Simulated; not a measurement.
**In3GaN4: 5 runs along one coordinate**

System: In3GaN4 (Cm, 8 atoms in the cell).
Method: DFT PBEsol, scalar-relativistic, plane waves, PAW, no spin polarisation.

The 5 runs differ only in the geometry, by a strain of the cell at fixed fractional positions. Against run 3, the strain is εyy = η. The structure derives from a Materials Project entry.

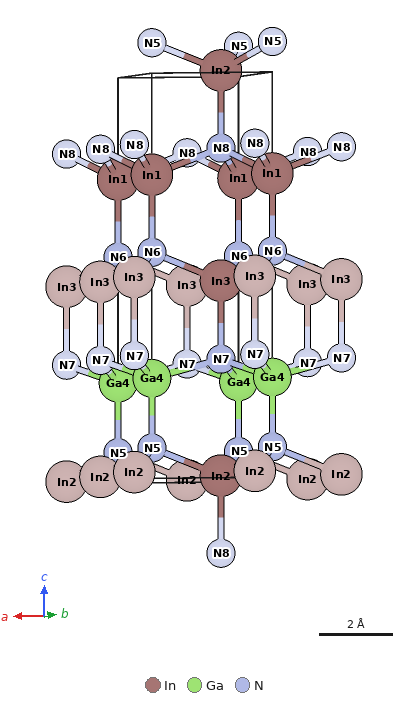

Figure 1. The structure of run 3 (ball-and-stick view of the cell of the calculation, seen at an oblique angle; neighbours outside the cell are drawn fainter; atoms are numbered from 1 in the order of the input). An atom can appear more than once, as a periodic image.

**Input of run 3**
```yaml
crystal:
  lattice:
    - [3.4467482818, 0.0, 0.0]
    - [-1.7233741409, 2.925272141, 0.0]
    - [0.0, 0.0, 11.2348427806]
  atoms:
    - { symbol: In, position: [0.0, 0.0, 0.7493402665] }
    - { symbol: In, position: [0.3333333333, 0.6666666667, 0.0086534686] }
    - { symbol: In, position: [0.3333333333, 0.6666666667, 0.4898268557] }
    - { symbol: Ga, position: [0.0, 0.0, 0.2468750346] }
    - { symbol: "N", position: [0.0, 0.0, 0.0750961804] }
    - { symbol: "N", position: [0.0, 0.0, 0.5578137749] }
    - { symbol: "N", position: [0.3333333333, 0.6666666667, 0.2960974995] }
    - { symbol: "N", position: [0.3333333333, 0.6666666667, 0.8170949198] }
basis:
  ecutwfc: 420
kpoints:
  mp_grid: { grid: [12, 12, 4] }
hamiltonian:
  xc: pbesol
scf:
  occupations: { method: gaussian, width: 0.15 }
output:
  forces: true
  stress: true
  eigenvalues: true
```

Command:
```bash
dft run input.yaml --threads 2 --pin off --max-ram 5120MiB --backend cpu --events-out ev --progress --plain --runs-dir out
```

Run 2 differs from it as follows:
```diff
-    - [-1.7233741409, 2.925272141, 0.0]
+    - [-1.7233741409, 2.8954224253, 0.0]
```

**Results, with one run withheld**

| run | strain parameter η (%) | free energy per atom, from the lowest run given (meV) | pressure (GPa) |
| --- | --- | --- | --- |
| 1 | −2.0408 | 22.13 | 6.71 |
| 2 | −1.0204 | ? | ? |
| 3 | 0.0000 | 4.27 | 3.10 |
| 4 | 3.0612 | 0.00 | −1.39 |
| 5 | 4.0816 | 3.71 | −2.67 |

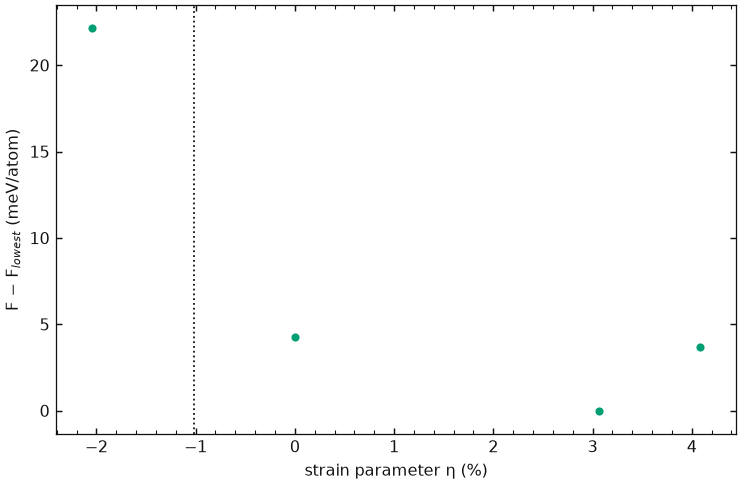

Figure 2. Free energy per atom of the runs given; the dotted line marks run 2.

Fit the runs given and predict run 2.

A quadratic polynomial in the coordinate, fitted to the 4 runs given, misses them by at most 0.30 meV per atom. With x = η − 1.2755, it reads F = −0.6821 − 2.2591 x + 1.3863 x² (meV per atom). At run 2 it gives 11.81 meV per atom, and the run itself gives 11.54. The fit has its minimum at η = 2.0903 %.

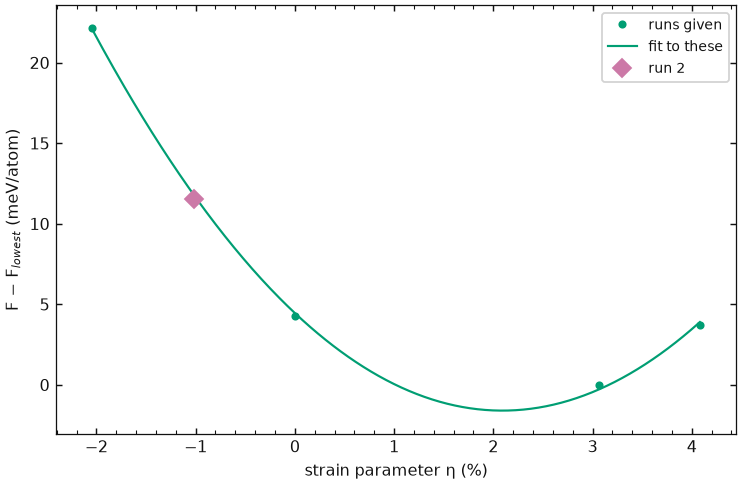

Figure 3. The fit and the withheld run.

**Output, shortened to warnings, some set-up lines, iterations and results (run 2)**
```
Basis set: ecut = 420 eV, 2197 PW (Γ), exchange–correlation on 48×48×160 points (8 copies of the dense FFT grid, shifted against one another)
Symmetry: 2 space group operations
k-points: 164 of 576 (time reversal used)
Initial density: superposition of atomic densities (neutral atoms: chi_scale 0, normalization atom), corrected by the library's trained network
[...]
SCF iter   1: F=—  HF=-21834.000510 eV  |F-HF|=—  |Δ(HF+E_count)|=         —  Δρ=1.40e-2  dr2=2.41e-1  ethr=1.77e-3  ⟨swp⟩=6.5  Hψ=27547  notcnv=0
SCF iter   2: F=—  HF=-21833.945350 eV  |F-HF|=—  |Δ(HF+E_count)|=   5.52e-2  Δρ=5.21e-3  dr2=3.94e-2  ethr=3.35e-4  ⟨swp⟩=1.3  Hψ=8611  notcnv=0  defer=1
SCF iter   3: F=—  HF=-21833.936183 eV  |F-HF|=—  |Δ(HF+E_count)|=   9.17e-3  Δρ=9.97e-4  dr2=8.60e-4  ethr=5.47e-5  ⟨swp⟩=2.0  Hψ=8588  notcnv=0
SCF iter   4: F=—  HF=-21833.936236 eV  |F-HF|=—  |Δ(HF+E_count)|=   5.27e-5  Δρ=4.57e-4  dr2=2.09e-4  ethr=1.19e-6  ⟨swp⟩=2.0  Hψ=12309  notcnv=0
SCF iter   5: F=—  HF=-21833.936081 eV  |F-HF|=—  |Δ(HF+E_count)|=   1.55e-4  Δρ=1.31e-4  dr2=1.98e-5  ethr=2.90e-7  ⟨swp⟩=2.0  Hψ=12275  notcnv=0
SCF iter   6: F=—  HF=-21833.936066 eV  |F-HF|=—  |Δ(HF+E_count)|=   1.52e-5  Δρ=4.77e-5  dr2=3.01e-6  ethr=2.75e-8  ⟨swp⟩=2.0  Hψ=8685  notcnv=0  defer=11
SCF iter   7: F=—  HF=-21833.936066 eV  |F-HF|=—  |Δ(HF+E_count)|=   3.37e-7  Δρ=1.28e-5  dr2=1.77e-7  ethr=4.18e-9  ⟨swp⟩=2.5  Hψ=10690  notcnv=0  defer=21
SCF iter   8: F=-21833.936066 eV  HF=-21833.936066 eV  |F-HF|=7.86e-10  |Δ(HF+E_count)|=  7.20e-10  Δρ=2.22e-6  dr2=4.97e-9  ethr=1.39e-10  ⟨swp⟩=9.8  Hψ=28203  notcnv=0
SCF 1 converged in 8 iterations: F = -21833.936066 eV  dr2 = 4.97e-9
SCF converged after 8 iterations
Free energy (F): -21833.936066 eV
Harris-Foulkes:  -21833.936066 eV  (|F-HF|=7.86e-10)
Internal energy: -21833.935332 eV  (E = F + TS)
E sigma→0 (E₀):  -21833.935699 eV
Entropy (-TS):   -0.000734 eV (-0.092 meV/atom)
Fermi energy:    10.172406 eV
--- Per-component energies (eV) ---
  E_band       = 9.585390
  E_kinetic    = 1371.214806
  E_local      = -5757.292656  (includes V_loc(G=0)·N_el)
  E_nonlocal   = 1725.258499
  E_hartree    = 2373.745798
  E_xc         = -944.628887
  E_vxc        = -659.481481  (∫ρ·V_xc dr)
  E_paw        = -14705.048736  (= ΣΔE_a)
  E_vpaw       = -1417.606691  (= ΣTr[D̂ρ^β])
  E_aug_tail   = 0.000335  (compensation charges beyond the density's cutoff)
  E_ewald      = -5898.867572
  E_core_change = 1.683081  (= ΣΔE_core)
  E_smearing   = -0.000734  (= −TS)
  E_closure    = 0.000000  (closes the sum)
  Σ components = -21833.936066   (vs F -21833.936066, Δ=0.00e0)
--- Forces (eV/Å), atoms counted from 1 ---
  atom   1  In     0.00000000    -0.38298369    -0.25802330
  atom   2  In     0.00000000     0.39997657    -0.27996751
  atom   3  In     0.00000000     0.38078111    -0.25010243
  atom   4  Ga     0.00000000    -0.08953311    -0.05451992
  atom   5  N      0.00000000    -0.43436133     0.24998236
  atom   6  N      0.00000000    -0.39725277     0.25862556
  atom   7  N      0.00000000     0.12457405     0.07353923
  atom   8  N      0.00000000     0.39879815     0.26048288
  max |Σ_I F_I| component: 1.69e-5 eV/Å
--- Stress (GPa, compression-positive) ---
        2.794066       0.000000       0.000000
        0.000000       9.855475      -0.292690
        0.000000      -0.292690       1.870192
  P = ⅓ Tr σ = 4.8399 GPa (48.399 kbar)
```

Time and hardware: 5 timed runs behind this (PBEsol single point; inputs of 8 atoms) took 29 to 37 s of wall time each (median 30 s), on 2 threads of Arm Neoverse V2. The hosts were shared, and the program was a development build.
